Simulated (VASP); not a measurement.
# Run report: Eu2O3, geometry relaxation (part 3 of 5)

The same run, continued: Eu2O3 (5 atoms in the cell); Kohn-Sham DFT of a periodic cell, PW91, VASP PAW PBE potentials, recommended, spin-polarised (VASP 6.6.1); cutoff 600 eV, 6×6×4 k-mesh, fermi-dirac of 0.05 eV, collinear spins. The structure derives from a Materials Project entry.

Geometry of the input (Å; fractional positions):
```
3.7883  0.0000  0.0000
-1.8941  3.2808  0.0000
0.0000  0.0000  5.8208
Eu 0.3333  0.6667  0.2424
Eu 0.6667  0.3333  0.7576
O  0.3333  0.6667  0.6511
O  0.6667  0.3333  0.3489
O  0.0000  0.0000  0.0000
```

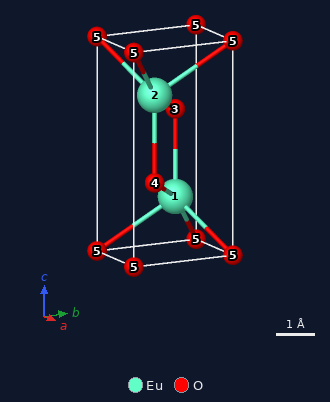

The structure as given in the input (ball-and-stick view of the cell of the calculation, seen slightly off an axis; atoms are numbered from 1 in the order of the input).

## Parts of OUTCAR, continued
```
 VOLUME and BASIS-vectors are now :
 -----------------------------------------------------------------------------
  energy-cutoff  :      600.00
  volume of cell :       73.57
      direct lattice vectors                 reciprocal lattice vectors
     3.803548598  0.000000000 -0.000000000     0.262912376  0.151792531 -0.000000000
    -1.901774299  3.293969711  0.000000000    -0.000000000  0.303585062 -0.000000000
     0.000000000  0.000000000  5.872178725     0.000000000 -0.000000000  0.170294544

 POSITION                                       TOTAL-FORCE (eV/Angst)
 -----------------------------------------------------------------------------------
     -0.00000      2.19598      1.42806         0.000000      0.000000      0.116393
      1.90177      1.09799      4.44412        -0.000000     -0.000000     -0.116393
     -0.00000      2.19598      3.82156        -0.000000     -0.000000     -0.036596
      1.90177      1.09799      2.05062         0.000000      0.000000      0.036596
      3.80355      0.00000     -0.00000         0.000000     -0.000000     -0.000000
 -----------------------------------------------------------------------------------
    total drift:                               -0.000000      0.000000     -0.000000

  FREE ENERGIE OF THE ION-ELECTRON SYSTEM (eV)
  ---------------------------------------------------
  free  energy   TOTEN  =       -51.9547894716 eV

  energy  without entropy=      -51.8857451463  energy(sigma->0) =      -51.92026731

--------------------------------------- Ionic step        3  -------------------------------------------

 number of electron      52.0000012 magnetization      11.9999997

------------------------ aborting loop because EDIFF is reached ----------------------------------------

  FORCE on cell =-STRESS in cart. coord.  units (eV):
  Direction    XX          YY          ZZ          XY          YZ          ZX
  --------------------------------------------------------------------------------------
  -------------------------------------------------------------------------------------
  Total       -0.3746706     -0.3746706      0.1878654     -0.0000000     -0.0000000      0.0000000
  in kB       -8.1842752     -8.1842752      4.1037174     -0.0000000     -0.0000000      0.0000000
  external PRESSURE =      -4.0882776 kB  Pullay stress =       0.0000000 kB

 VOLUME and BASIS-vectors are now :
 -----------------------------------------------------------------------------
  energy-cutoff  :      600.00
  volume of cell :       73.35
      direct lattice vectors                 reciprocal lattice vectors
     3.800768526  0.000000000 -0.000000000     0.263104684  0.151903560 -0.000000000
    -1.900384263  3.291562097  0.000000000    -0.000000000  0.303807120 -0.000000000
     0.000000000  0.000000000  5.862818425     0.000000000 -0.000000000  0.170566429

 POSITION                                       TOTAL-FORCE (eV/Angst)
 -----------------------------------------------------------------------------------
     -0.00000      2.19437      1.42499         0.000000      0.000000      0.114915
      1.90038      1.09719      4.43782        -0.000000     -0.000000     -0.114915
     -0.00000      2.19437      3.81580        -0.000000     -0.000000     -0.037460
      1.90038      1.09719      2.04702         0.000000      0.000000      0.037460
      0.00000      0.00000      0.00000         0.000000     -0.000000      0.000000
 -----------------------------------------------------------------------------------
    total drift:                                0.000000     -0.000000      0.000000

  FREE ENERGIE OF THE ION-ELECTRON SYSTEM (eV)
  ---------------------------------------------------
  free  energy   TOTEN  =       -51.9550295265 eV

  energy  without entropy=      -51.8860625349  energy(sigma->0) =      -51.92054603

[... ionic steps 4 to 15 ...]

--------------------------------------- Ionic step       16  -------------------------------------------

 number of electron      52.0000009 magnetization      12.0000007

------------------------ aborting loop because EDIFF is reached ----------------------------------------

  FORCE on cell =-STRESS in cart. coord.  units (eV):
  Direction    XX          YY          ZZ          XY          YZ          ZX
  --------------------------------------------------------------------------------------
  -------------------------------------------------------------------------------------
  Total       -0.0741884     -0.0741884     -0.0451797     -0.0000000     -0.0000000      0.0000000
  in kB       -1.6167517     -1.6167517     -0.9845793     -0.0000000     -0.0000000      0.0000000
  external PRESSURE =      -1.4060276 kB  Pullay stress =       0.0000000 kB

 VOLUME and BASIS-vectors are now :
 -----------------------------------------------------------------------------
  energy-cutoff  :      600.00
  volume of cell :       73.52
      direct lattice vectors                 reciprocal lattice vectors
     3.778677677 -0.000000000  0.000000000     0.264642842  0.152791616 -0.000000000
    -1.889338838  3.272430861 -0.000000000     0.000000000  0.305583232 -0.000000000
     0.000000000  0.000000000  5.945560144    -0.000000000  0.000000000  0.168192731

 POSITION                                       TOTAL-FORCE (eV/Angst)
 -----------------------------------------------------------------------------------
     -0.00000      2.18162      1.45534         0.000000      0.000000      0.006897
      1.88934      1.09081      4.49022        -0.000000     -0.000000     -0.006897
     -0.00000      2.18162      3.85216        -0.000000     -0.000000     -0.002149
      1.88934      1.09081      2.09340         0.000000      0.000000      0.002149
      0.00000      0.00000      0.00000        -0.000000     -0.000000      0.000000
 -----------------------------------------------------------------------------------
    total drift:                               -0.000000      0.000000      0.000000

  FREE ENERGIE OF THE ION-ELECTRON SYSTEM (eV)
  ---------------------------------------------------
  free  energy   TOTEN  =       -51.9603895553 eV

  energy  without entropy=      -51.8908181281  energy(sigma->0) =      -51.92560384

--------------------------------------- Ionic step       17  -------------------------------------------

 number of electron      52.0000010 magnetization      12.0000008

------------------------ aborting loop because EDIFF is reached ----------------------------------------

  FORCE on cell =-STRESS in cart. coord.  units (eV):
  Direction    XX          YY          ZZ          XY          YZ          ZX
  --------------------------------------------------------------------------------------
  -------------------------------------------------------------------------------------
  Total        0.0934723      0.0934723      0.0186248      0.0000000      0.0000000      0.0000000
  in kB        2.0419687      2.0419687      0.4068710      0.0000000      0.0000000      0.0000000
  external PRESSURE =       1.4969362 kB  Pullay stress =       0.0000000 kB

 VOLUME and BASIS-vectors are now :
 -----------------------------------------------------------------------------
  energy-cutoff  :      600.00
  volume of cell :       73.34
      direct lattice vectors                 reciprocal lattice vectors
     3.775149246 -0.000000000  0.000000000     0.264890190  0.152934422 -0.000000000
    -1.887574623  3.269375150 -0.000000000     0.000000000  0.305868845 -0.000000000
     0.000000000  0.000000000  5.942179170    -0.000000000  0.000000000  0.168288429

 POSITION                                       TOTAL-FORCE (eV/Angst)
 -----------------------------------------------------------------------------------
     -0.00000      2.17958      1.45495        -0.000000     -0.000000     -0.010265
      1.88757      1.08979      4.48723         0.000000      0.000000      0.010265
     -0.00000      2.17958      3.84984        -0.000000     -0.000000     -0.008545
      1.88757      1.08979      2.09234         0.000000      0.000000      0.008545
     -1.88757      3.26938     -0.00000         0.000000      0.000000     -0.000000
 -----------------------------------------------------------------------------------
    total drift:                               -0.000000      0.000000     -0.000000

  FREE ENERGIE OF THE ION-ELECTRON SYSTEM (eV)
  ---------------------------------------------------
  free  energy   TOTEN  =       -51.9603319520 eV

  energy  without entropy=      -51.8907577124  energy(sigma->0) =      -51.92554483

--------------------------------------- Ionic step       18  -------------------------------------------

 number of electron      52.0000010 magnetization      12.0000008

 Free energy of the ion-electron system (eV)
  ---------------------------------------------------
  ext. energy  EPLUGINS =         0.00000000
  ---------------------------------------------------
  free energy    TOTEN  =       -51.96041518 eV

  energy without entropy =      -51.89083096  energy(sigma->0) =      -51.92562307

 E-fermi :   2.5931     XC(G=0): -11.0989     alpha+bet :-12.0191

 val. band max:        2.5906966937   @ k =   0.3333   0.0000   0.2500
 cond. band min:       2.5984494844   @ k =   0.1667   0.1667   0.2500
 fundamental gap:      0.0077527907
 Fermi energy:         2.5931117196

 spin component 1

 k-point     1 :       0.0000    0.0000    0.0000
  band No.  band energies     occupation
      1     -37.6539      1.00000
      2     -37.5728      1.00000
      3     -17.4776      1.00000
      4     -16.1495      1.00000
      5     -16.1495      1.00000
      6     -16.0258      1.00000
      7     -16.0258      1.00000
      8     -15.9754      1.00000
      9     -14.1873      1.00000
     10     -13.9015      1.00000
     11     -12.5123      1.00000
     12      -0.7251      1.00000
     13      -0.7251      1.00000
     14      -0.6448      1.00000
     15      -0.6289      1.00000
     16      -0.6289      1.00000
     17      -0.3733      1.00000
     18       0.8740      1.00000
     19       0.8740      1.00000
     20       1.2131      1.00000
     21       2.0350      0.99999
     22       2.0350      0.99999
     23       2.0538      0.99998
     24       2.0605      0.99998
     25       2.1169      0.99993
     26       2.1651      0.99981
     27       2.1651      0.99981
     28       2.2346      0.99923
     29       2.2346      0.99923
     30       2.3548      0.99156
     31       2.5479      0.71171
     32       2.7905      0.01892
     33       2.7905      0.01892
     34       2.8681      0.00407
     35       6.4202      0.00000
     36       7.0479      0.00000
     37       7.0479      0.00000
     38       7.6399      0.00000

 k-point     2 :       0.1667    0.0000    0.0000
  band No.  band energies     occupation
      1     -37.6380      1.00000
      2     -37.5665      1.00000
      3     -17.4020      1.00000
      4     -16.6243      1.00000
      5     -16.4696      1.00000
      6     -16.2051      1.00000
      7     -16.0474      1.00000
      8     -15.9975      1.00000
      9     -13.6203      1.00000
     10     -13.4843      1.00000
     11     -12.6808      1.00000
     12      -1.0783      1.00000
     13      -0.6596      1.00000
     14      -0.5347      1.00000
     15      -0.4508      1.00000
     16      -0.3522      1.00000
     17       0.2796      1.00000
     18       0.5601      1.00000
     19       0.8664      1.00000
     20       1.1010      1.00000
     21       2.0234      0.99999
     22       2.0377      0.99999
     23       2.0429      0.99998
     24       2.0654      0.99997
     25       2.1091      0.99994
     26       2.1694      0.99979
     27       2.1735      0.99977
     28       2.1978      0.99963
     29       2.2634      0.99863
     30       2.3942      0.98161
     31       2.5344      0.76377
     32       2.6196      0.37070
     33       2.6991      0.10726
     34       2.8357      0.00775
     35       6.6773      0.00000
     36       7.3060      0.00000
     37       7.3957      0.00000
     38       7.7333      0.00000

 k-point     3 :       0.3333    0.0000    0.0000
  band No.  band energies     occupation
      1     -37.6031      1.00000
      2     -37.5566      1.00000
      3     -17.4656      1.00000
      4     -17.2963      1.00000
      5     -16.6929      1.00000
      6     -16.3058      1.00000
      7     -16.1062      1.00000
      8     -16.0981      1.00000
      9     -13.4102      1.00000
     10     -12.7386      1.00000
     11     -12.6717      1.00000
     12      -1.1227      1.00000
     13      -0.3991      1.00000
     14      -0.3960      1.00000
     15      -0.2572      1.00000
     16       0.1551      1.00000
     17       0.3913      1.00000
     18       0.6477      1.00000
     19       0.8458      1.00000
     20       0.9759      1.00000
     21       1.9925      0.99999
     22       2.0481      0.99998
     23       2.0497      0.99998
     24       2.0789      0.99997
     25       2.1011      0.99995
     26       2.1543      0.99985
     27       2.1624      0.99982
     28       2.1843      0.99972
     29       2.3377      0.99399
     30       2.3393      0.99380
     31       2.4218      0.96851
     32       2.6148      0.39322
     33       2.6154      0.39049
     34       2.8170      0.01122
     35       6.5047      0.00000
     36       7.7428      0.00000
     37       8.0036      0.00000
     38       8.4145      0.00000

 k-point     4 :       0.5000    0.0000    0.0000
  band No.  band energies     occupation
      1     -37.5817      1.00000
      2     -37.5554      1.00000
      3     -17.6365      1.00000
      4     -17.5487      1.00000
      5     -16.4900      1.00000
      6     -16.3531      1.00000
      7     -16.2654      1.00000
      8     -16.1252      1.00000
      9     -13.5716      1.00000
     10     -12.5938      1.00000
     11     -12.3284      1.00000
     12      -0.9930      1.00000
     13      -0.6234      1.00000
     14      -0.3644      1.00000
     15      -0.0546      1.00000
     16       0.4648      1.00000
     17       0.5864      1.00000
     18       0.6969      1.00000
     19       0.7378      1.00000
     20       1.0153      1.00000
     21       1.9785      1.00000
     22       2.0596      0.99998
     23       2.0755      0.99997
     24       2.0848      0.99996
     25       2.1136      0.99993
     26       2.1148      0.99993
     27       2.1451      0.99987
     28       2.2272      0.99934
     29       2.2521      0.99891
     30       2.3334      0.99448
     31       2.4428      0.95285
     32       2.5603      0.65825
     33       2.6631      0.19788
     34       2.8722      0.00375
     35       6.4106      0.00000
     36       7.8787      0.00000
     37       8.3126      0.00000
     38       8.3244      0.00000

 k-point     5 :       0.1667    0.1667    0.0000
  band No.  band energies     occupation
      1     -37.6124      1.00000
      2     -37.5585      1.00000
      3     -17.3984      1.00000
      4     -17.0570      1.00000
      5     -16.7905      1.00000
      6     -16.3119      1.00000
      7     -16.1300      1.00000
      8     -16.0645      1.00000
      9     -13.1143      1.00000
     10     -13.0571      1.00000
     11     -12.7949      1.00000
     12      -1.0612      1.00000
     13      -0.6244      1.00000
     14      -0.3889      1.00000
     15      -0.1080      1.00000
     16      -0.0274      1.00000
     17       0.4099      1.00000
     18       0.5791      1.00000
     19       0.7088      1.00000
     20       1.0605      1.00000
     21       2.0034      0.99999
     22       2.0396      0.99998
     23       2.0415      0.99998
     24       2.0753      0.99997
     25       2.0974      0.99995
     26       2.1708      0.99979
     27       2.1742      0.99977
     28       2.1901      0.99968
     29       2.2566      0.99881
     30       2.4097      0.97512
     31       2.4837      0.89922
     32       2.5015      0.86195
     33       2.6589      0.21137
     34       2.8176      0.01111
     35       6.6181      0.00000
     36       7.3923      0.00000
     37       7.8732      0.00000
     38       8.4400      0.00000

 [... the levels of 18 k-points are left out ...]
```

Time and hardware: the PW91 cell relaxation behind this (5 atoms in its input) took 38 min (wall time) on one MPI rank of AMD EPYC 9R14 (Zen 4). The command was `mpirun -np 1 vasp_std > vasp.out`. The host was shared with other jobs.
